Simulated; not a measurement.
**Run report: Ge, geometry relaxation (part 1 of 3)**

Ge (slab, 9 atoms in the cell), computed with DFT PBEsol, scalar-relativistic, plane waves, PAW, no spin polarisation.

The structure derives from an entry of the Crystallography Open Database. The input holds or restrains some coordinates. It belongs to a series of runs on one base structure; here: Ge put at a top Ge site.

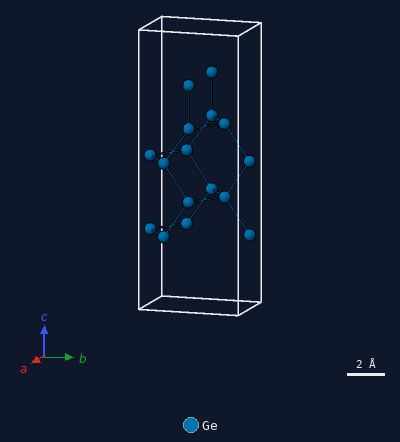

Fig. 1: The input geometry (ball-and-stick view of the cell of the calculation, with the vacuum cut short, seen slightly off an axis). An atom can appear more than once, as a periodic image. Near neighbours in the periodic cell (some may lie outside the picture): Ge has 3 Ge at 2.44 to 2.46 Å; Ge has 4 Ge at 2.40 to 2.50 Å; Ge has 1 Ge at 2.40 Å.

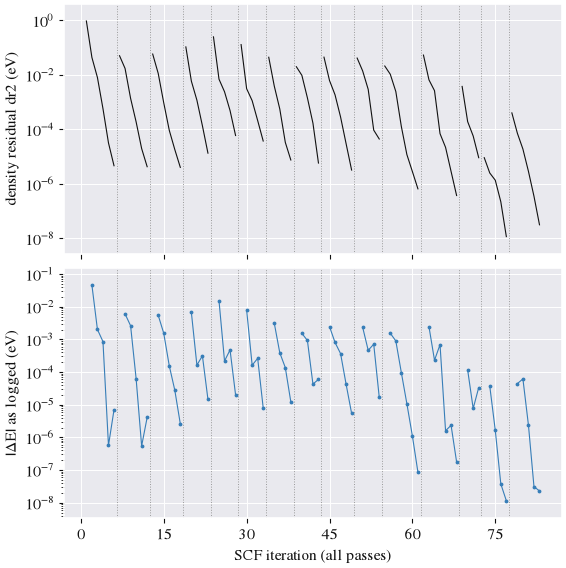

Fig. 2: Convergence of the self-consistent field: density residual dr2 and size of the energy change against the SCF iteration. The dotted lines part the SCF passes of the relaxation: geometry steps, rejected trials and re-solves on a re-selected basis. The 15 passes take 4 to 7 iterations each, 83 in all.

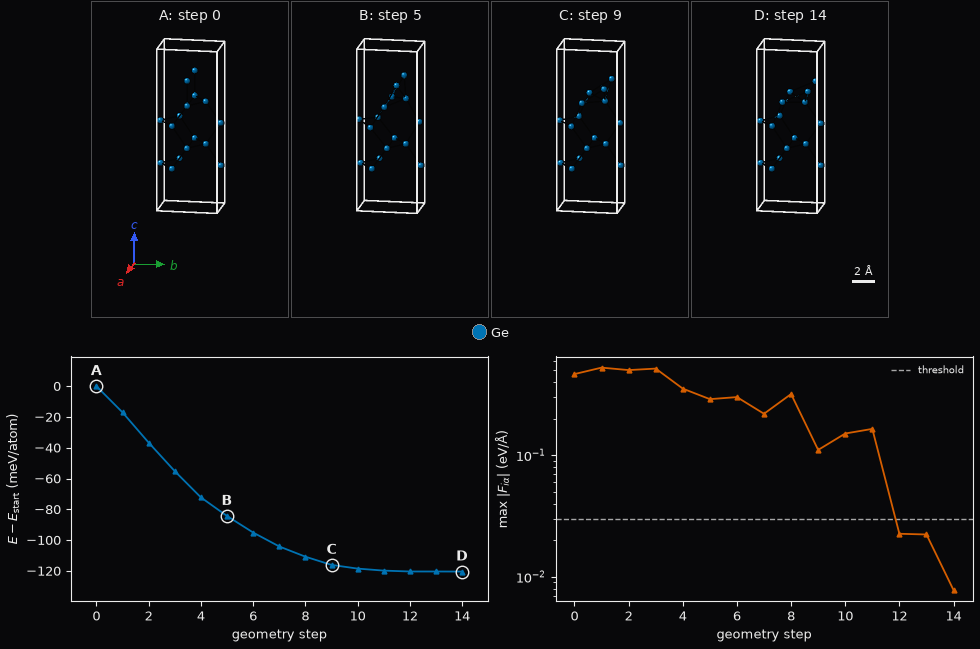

Fig. 3: Frames of the restrained relaxation (ball-and-stick view of the cell of the calculation, with the vacuum cut short, seen slightly off an axis) above the curves, on which the letters mark them (the first geometry is step 0 here and step 1 in the log).

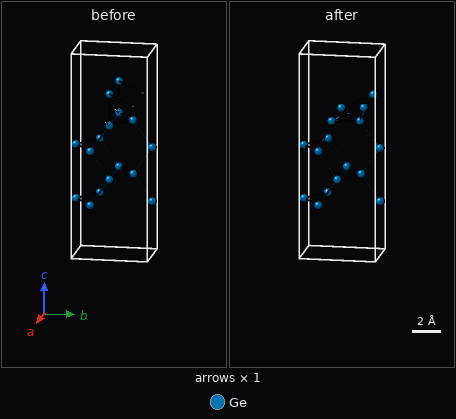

Fig. 4: Before (left) and after (right) the restrained relaxation, at one scale (ball-and-stick view of the cell of the calculation, with the vacuum cut short, seen slightly off an axis). The white arrows give the displacements, at true length. Ge9 moves most: 2.16 Å. The lattice vectors keep their values. Distances before and after: Ge8–Ge9 3.422 → 2.601 Å, Ge7–Ge8 2.440 → 2.706 Å, Ge7–Ge9 2.400 → 2.643 Å, Ge6–Ge7 2.448 → 2.527 Å. New near contacts form: Ge8–Ge9 (3.42 → 2.60 Å). Among the angles that change: Ge8–Ge7–Ge9 90.0° → 58.2°, Ge7–Ge8–Ge7 110.7° → 95.7°, Ge3–Ge6–Ge7 109.9° → 123.3°. Over 14 geometry steps the energy falls by 120 meV per atom. The largest force component left free by the constraints goes from 0.47 to 0.0078 eV/Å. (Atoms are counted from 1 in the order of the input.)

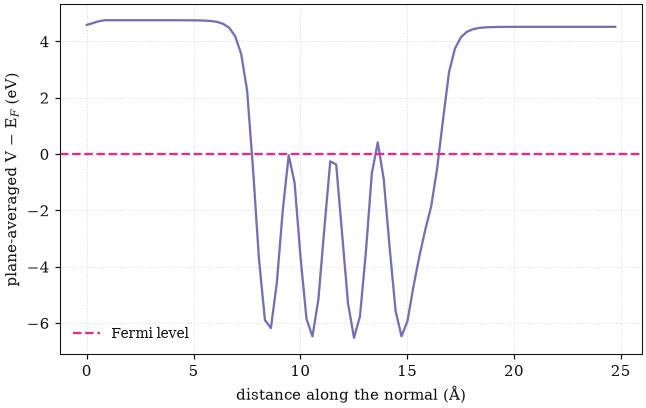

Fig. 5: Plane average of the electrostatic potential energy of an electron across the cell, from the Fermi level. The vacuum level lies 4.52 eV above the Fermi level on the upper side and 4.75 eV on the lower.

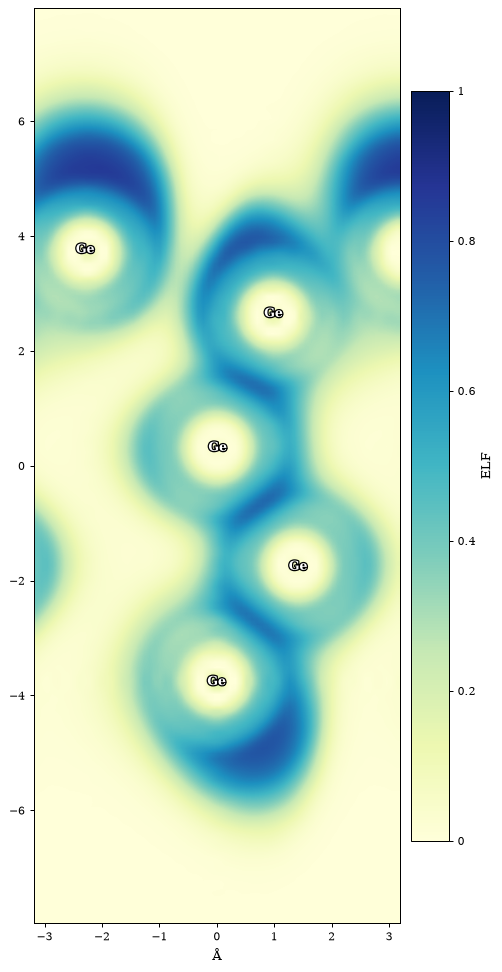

Fig. 6: Electron localisation function on the (100) plane of the calculation cell, a cut from vacuum to vacuum. Ge–Ge (2.46 Å): the ELF peaks at about 0.70 between the atoms. The plotted fields are those of the smooth pseudo-waves, so they aren't physical inside the PAW spheres.

These pictures come from the run below.

### Input
```yaml
crystal:
  lattice:
    - [4.0133694117, 0.0, 0.0]
    - [0.0, 5.6757614529, 0.0]
    - [0.0, 0.0, 25.0200541176]
  atoms:
    - { symbol: Ge, position: [0.5, 0.0, 0.3397274826] }
    - { symbol: Ge, position: [0.0, 0.25, 0.3397274826] }
    - { symbol: Ge, position: [0.0, 0.5, 0.4199305348] }
    - { symbol: Ge, position: [0.5, 0.75, 0.4199305348] }
    - { symbol: Ge, position: [0.5, -0.0011780447, 0.5024610395] }
    - { symbol: Ge, position: [0.0, 0.2511780447, 0.5024610395] }
    - { symbol: Ge, position: [0.0, 0.5027853503, 0.5819181567] }
    - { symbol: Ge, position: [0.5, 0.7472146497, 0.5819181567] }
    - { symbol: Ge, position: [0.0, 0.5027853503, 0.6778412106] }
basis:
  ecutwfc: 420
kpoints:
  mp_grid: { grid: [7, 5, 1] }
hamiltonian:
  xc: pbesol
scf:
  occupations: { method: gaussian, width: 0.1 }
output:
  forces: true
  eigenvalues: true
  write_density: true
  write_potential: true
  elf: true
  volumetric_format: npy
relax:
  adjacent_minimum: "off"
  f_tol: 0.03
  max_steps: 70
  constraints: [{ sites: [0, 1, 2, 3] }]
efield:
  axis: 3
  dipole_correction: true
  ramp_width: 0.04
```

Run as:
```bash
dft run input.yaml --threads 2 --pin off --max-ram 5120MiB --backend cpu --events-out ev --progress --plain --runs-dir out
```

### What the program printed
```
Engine: dft, aarch64-unknown-linux-gnu
Pseudopotentials: kind: paw
Pseudopotential: Ge, paw, valence charge 14, recommended cutoff 420 eV (normal), Ge.paw
Functional definition: PBEsol
  exchange = pbesol_x
  correlation = pbesol_c
Crystal: 9 atoms, lattice volume = 569.930 Å³
Basis set: ecut = 420 eV, 11205 PW (Γ), exchange–correlation on 54×80×360 points (8 copies of the dense FFT grid, shifted against one another)
Bands: 76, of which v1, the nominal top of the filled ones, is band 63 counted from 1 (62 counted from 0)
Symmetry: 2 space group operations
Space group: Pm (ITA 6), of the structure as read, at distance tolerance 8.3e-5 Å
k-points: 12 of 35 (time reversal used)
Non-local potential: Ge, projectors of the file, l = 0: 2, l = 1: 2, l = 2: 3, l = 3: 1
PAW form: soft (Blöchl's): semilocal exchange-correlation on the pseudo side does not see the compensation charge
PAW frozen core: Ge, regenerated for the run's functional, and the local potential with it (the file was generated under x = pbe(κ = 0.804, μ = 0.2195149727645171), c = pbe(β = 0.06672455060314922))
PAW one-centre angular grid: Ge, 590 points (default); XC on 64 Gauss nodes
Initial density: superposition of atomic densities (neutral atoms: chi_scale 0, normalization atom), corrected by the library's trained network
Initial wavefunctions: pseudopotential atomic-orbital guess
Functional: x = pbesol(κ = 0.804, μ = 0.12345679012345678), c = pbesol(β = 0.046)
SCF iter   1: F=—  HF=-38276.494668 eV  |F-HF|=—  |Δ(HF+E_count)|=         —  Δρ=3.20e-3  dr2=9.48e-1  ethr=1.77e-3  p=0.022 e·Å  D=7.14e-3 V/Å  ΔV_dip=-0.18 eV  dr2_dipole=4.92e-1  V_vac-E_F(+/−)=4.55/4.73 eV  ⟨swp⟩=6.4  Hψ=3409  notcnv=0  defer=9
efield: sawtooth ramp at fractional position 0.9888 (placed from the atoms, in the widest stretch of the axis that holds none; the zero of the levels goes with the place), width 0.0400; the density the first Hamiltonian is built on has a dipole p = 0.022 e·Å; the dipole correction subtracts the counter field D = 7.14e-3 V/Å, which shifts the + side's vacuum level by -0.18 eV against the − side's; the planar-averaged density in the ramp window peaks in size at 1.3e-5 e/Å³
preconditioner: auto → LDOS  [metal: Δε(μ)=0.021 eV  Ē_g=21.737 eV  σ=0.100 eV  W_gap=0.12  n_scr=96 (ndim 8)  ℏωp=17.5 eV  f_vac=0.574  D(μ)=5.06/eV (n_scr^D=20)  β→1.0]
SCF iter   2: F=—  HF=-38276.448801 eV  |F-HF|=—  |Δ(HF+E_count)|=   4.59e-2  Δρ=1.14e-3  dr2=4.35e-2  ethr=7.52e-4  p=0.049 e·Å  D=1.57e-2 V/Å  ΔV_dip=-0.39 eV  dr2_dipole=1.92e-2  V_vac-E_F(+/−)=4.41/4.80 eV  ⟨swp⟩=2.0  Hψ=1139  notcnv=0  defer=65
SCF iter   3: F=—  HF=-38276.446788 eV  |F-HF|=—  |Δ(HF+E_count)|=   2.01e-3  Δρ=5.26e-4  dr2=8.01e-3  ethr=3.45e-5  p=0.043 e·Å  D=1.37e-2 V/Å  ΔV_dip=-0.34 eV  dr2_dipole=3.72e-3  V_vac-E_F(+/−)=4.43/4.77 eV  ⟨swp⟩=2.8  Hψ=1580  notcnv=0  defer=65
SCF iter   4: F=—  HF=-38276.445929 eV  |F-HF|=—  |Δ(HF+E_count)|=   8.59e-4  Δρ=1.40e-4  dr2=5.79e-4  ethr=6.36e-6  p=0.044 e·Å  D=1.40e-2 V/Å  ΔV_dip=-0.35 eV  dr2_dipole=2.78e-4  V_vac-E_F(+/−)=4.42/4.78 eV  ⟨swp⟩=2.9  Hψ=1879  notcnv=0  defer=65
SCF iter   5: F=—  HF=-38276.445930 eV  |F-HF|=—  |Δ(HF+E_count)|=   5.68e-7  Δρ=4.60e-5  dr2=3.18e-5  ethr=4.60e-7  p=0.045 e·Å  D=1.42e-2 V/Å  ΔV_dip=-0.36 eV  dr2_dipole=2.31e-7  V_vac-E_F(+/−)=4.42/4.78 eV  ⟨swp⟩=2.3  Hψ=1608  notcnv=0  defer=59
SCF iter   6: F=-38276.445936 eV  HF=-38276.445937 eV  |F-HF|=6.92e-7  |Δ(HF+E_count)|=   6.97e-6  Δρ=1.54e-5  dr2=4.63e-6  ethr=1.79e-8  p=0.045 e·Å  D=1.42e-2 V/Å  ΔV_dip=-0.36 eV  dr2_dipole=2.34e-7  V_vac-E_F(+/−)=4.42/4.78 eV  ⟨swp⟩=19.0  Hψ=8714  notcnv=0
SCF 1 converged in 6 iterations: F = -38276.445936 eV  dr2 = 4.63e-6
  greatest PAW one-centre occupation: 0.998 electrons in one spin orbital (limit 2), on the Ge atom at site 8 (counted from 0), in its partial waves of l = 2
relax step   1: F+E_penalty+E_count = -38276.44593616 eV  Δ(F+E_penalty+E_count) = +0.000e0 eV  max|allowed force component| = 4.662e-1 eV/Å  Δτ_max = 0.0000 Å  (6 SCF iters, dr2 threshold 2.25e-5 eV, accepted)
Initial density: handed on by an earlier stage of this run
Initial wavefunctions: those handed on with the density
iter 1 solved again at ethr=4.19e-5 eV; its pass at ethr=3.10e-3 eV (dr2=5.29e-2 eV) is discarded
SCF iter   1: F=—  HF=-38276.607881 eV  |F-HF|=—  |Δ(HF+E_count)|=         —  Δρ=3.02e-3  dr2=5.03e-2  ethr=4.19e-5  p=0.045 e·Å  D=1.42e-2 V/Å  ΔV_dip=-0.36 eV  dr2_dipole=4.11e-4  V_vac-E_F(+/−)=4.41/4.77 eV  ⟨swp⟩=2.0  Hψ=2818  notcnv=0  defer=57
efield: sawtooth ramp at fractional position 0.9888 (handed on by an earlier solve), width 0.0400; the density the first Hamiltonian is built on has a dipole p = 0.045 e·Å; the dipole correction subtracts the counter field D = 1.42e-2 V/Å, which shifts the + side's vacuum level by -0.36 eV against the − side's; the planar-averaged density in the ramp window peaks in size at 1.1e-5 e/Å³
preconditioner: auto → LDOS  [metal: Δε(μ)=0.016 eV  Ē_g=21.795 eV  σ=0.100 eV  W_gap=0.09  n_scr=96 (ndim 8)  ℏωp=17.5 eV  f_vac=0.577  D(μ)=6.71/eV (n_scr^D=24)  β→1.0]
SCF iter   2: F=—  HF=-38276.601844 eV  |F-HF|=—  |Δ(HF+E_count)|=   6.04e-3  Δρ=1.22e-3  dr2=1.72e-2  ethr=3.99e-5  p=0.051 e·Å  D=1.61e-2 V/Å  ΔV_dip=-0.40 eV  dr2_dipole=2.16e-3  V_vac-E_F(+/−)=4.37/4.77 eV  ⟨swp⟩=2.0  Hψ=1676  notcnv=0  defer=57
SCF iter   3: F=—  HF=-38276.599223 eV  |F-HF|=—  |Δ(HF+E_count)|=   2.62e-3  Δρ=3.17e-4  dr2=1.38e-3  ethr=1.37e-5  p=0.052 e·Å  D=1.65e-2 V/Å  ΔV_dip=-0.41 eV  dr2_dipole=1.39e-4  V_vac-E_F(+/−)=4.36/4.77 eV  ⟨swp⟩=2.0  Hψ=1648  notcnv=0  defer=57
SCF iter   4: F=—  HF=-38276.599160 eV  |F-HF|=—  |Δ(HF+E_count)|=   6.32e-5  Δρ=1.02e-4  dr2=1.89e-4  ethr=1.10e-6  p=0.053 e·Å  D=1.70e-2 V/Å  ΔV_dip=-0.42 eV  dr2_dipole=4.20e-5  V_vac-E_F(+/−)=4.35/4.77 eV  ⟨swp⟩=2.0  Hψ=1632  notcnv=0  defer=57
SCF iter   5: F=—  HF=-38276.599161 eV  |F-HF|=—  |Δ(HF+E_count)|=   5.48e-7  Δρ=4.66e-5  dr2=1.98e-5  ethr=1.50e-7  p=0.054 e·Å  D=1.71e-2 V/Å  ΔV_dip=-0.43 eV  dr2_dipole=6.00e-9  V_vac-E_F(+/−)=4.35/4.78 eV  ⟨swp⟩=2.0  Hψ=1609  notcnv=0  defer=57
SCF iter   6: F=-38276.599154 eV  HF=-38276.599156 eV  |F-HF|=1.99e-6  |Δ(HF+E_count)|=   4.10e-6  Δρ=1.43e-5  dr2=4.26e-6  ethr=1.08e-8  p=0.054 e·Å  D=1.72e-2 V/Å  ΔV_dip=-0.43 eV  dr2_dipole=4.46e-8  V_vac-E_F(+/−)=4.35/4.78 eV  ⟨swp⟩=18.9  Hψ=9158  notcnv=0
SCF 2 converged in 6 iterations: F = -38276.599154 eV  dr2 = 4.26e-6
[... from here on the iterations of each SCF are left out, up to the last one ...]
relax step   2: F+E_penalty+E_count = -38276.59915444 eV  Δ(F+E_penalty+E_count) = -1.532e-1 eV  max|allowed force component| = 5.270e-1 eV/Å  Δτ_max = 0.1960 Å  (6 SCF iters, dr2 threshold 1.36e-5 eV, accepted)
efield: sawtooth ramp at fractional position 0.9888 (handed on by an earlier solve), width 0.0400; the density the first Hamiltonian is built on has a dipole p = 0.054 e·Å; the dipole correction subtracts the counter field D = 1.72e-2 V/Å, which shifts the + side's vacuum level by -0.43 eV against the − side's; the planar-averaged density in the ramp window peaks in size at 1.9e-5 e/Å³
preconditioner: auto → LDOS  [metal: Δε(μ)=0.010 eV  Ē_g=21.805 eV  σ=0.100 eV  W_gap=0.06  n_scr=96 (ndim 8)  ℏωp=17.5 eV  f_vac=0.579  D(μ)=6.98/eV (n_scr^D=24)  β→1.0]
SCF 3 converged in 6 iterations: F = -38276.775868 eV  dr2 = 4.03e-6
relax step   3: F+E_penalty+E_count = -38276.77586776 eV  Δ(F+E_penalty+E_count) = -1.767e-1 eV  max|allowed force component| = 5.030e-1 eV/Å  Δτ_max = 0.1949 Å  (6 SCF iters, dr2 threshold 1.74e-5 eV, accepted)
efield: sawtooth ramp at fractional position 0.9888 (handed on by an earlier solve), width 0.0400; the density the first Hamiltonian is built on has a dipole p = 0.065 e·Å; the dipole correction subtracts the counter field D = 2.06e-2 V/Å, which shifts the + side's vacuum level by -0.52 eV against the − side's; the planar-averaged density in the ramp window peaks in size at 1.0e-5 e/Å³
preconditioner: auto → LDOS  [metal: Δε(μ)=0.026 eV  Ē_g=21.823 eV  σ=0.100 eV  W_gap=0.15  n_scr=96 (ndim 8)  ℏωp=17.5 eV  f_vac=0.582  D(μ)=7.07/eV (n_scr^D=28)  β→1.0]
SCF 4 converged in 5 iterations: F = -38276.942884 eV  dr2 = 1.34e-5
```

Timing: the PBEsol relaxation behind this (9 atoms in its input) needed 7.5 min on 2 threads of Arm Neoverse V2, with a peak memory of 1 GiB. The host was shared, and the program was a development build.
